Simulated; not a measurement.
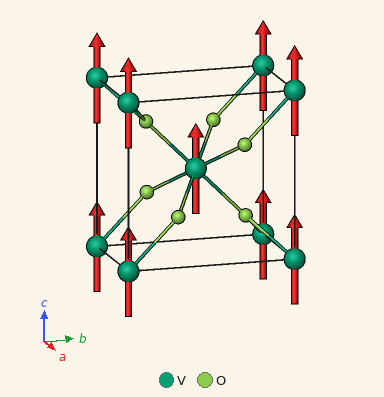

View slightly off an axis, drawn as a ball-and-stick model. The simulation cell is drawn as a box. Arrows are the site magnetic moments above 0.25 μB (those induced on non-metal atoms are left out); longer means larger, and red and blue are up and down (without spin-orbit coupling the axis itself is arbitrary).

This is the state reached for VO$_{2}$. The calculation: DFT PBE, scalar-relativistic, plane waves, PAW, with a plane-wave cutoff of 420 eV, a 12×8×8 sampling of the Brillouin zone, Gaussian smearing of 0.1 eV, collinear spins.

> Name the magnetic order and give the moments.

Ferromagnetic (within this cell). Site moments: 2 V +0.8 μB. The net spin moment of the whole cell is 2.0 μB, including what lies between the atoms and on sites without an arrow.

The model was built from an entry, possibly a prediction, of the Crystallography Open Database. Earlier steps of the study, as a rule a relaxation of our own, may have changed the cell and positions, so they can lie some per cent off the listed ones. An electronic-structure calculation with the program was run on it.

A run of the PBE single point behind this (6 atoms in its input) took 54 s on 2 threads of Intel Xeon Platinum 8488C (Sapphire Rapids), with a peak memory of 0.89 GiB. The command was `dft run input.yaml --threads 2 --pin off --max-ram 5120MiB --backend cpu --events-out ev --progress --plain --runs-dir out`. The host was shared with other jobs. The program was a development build.
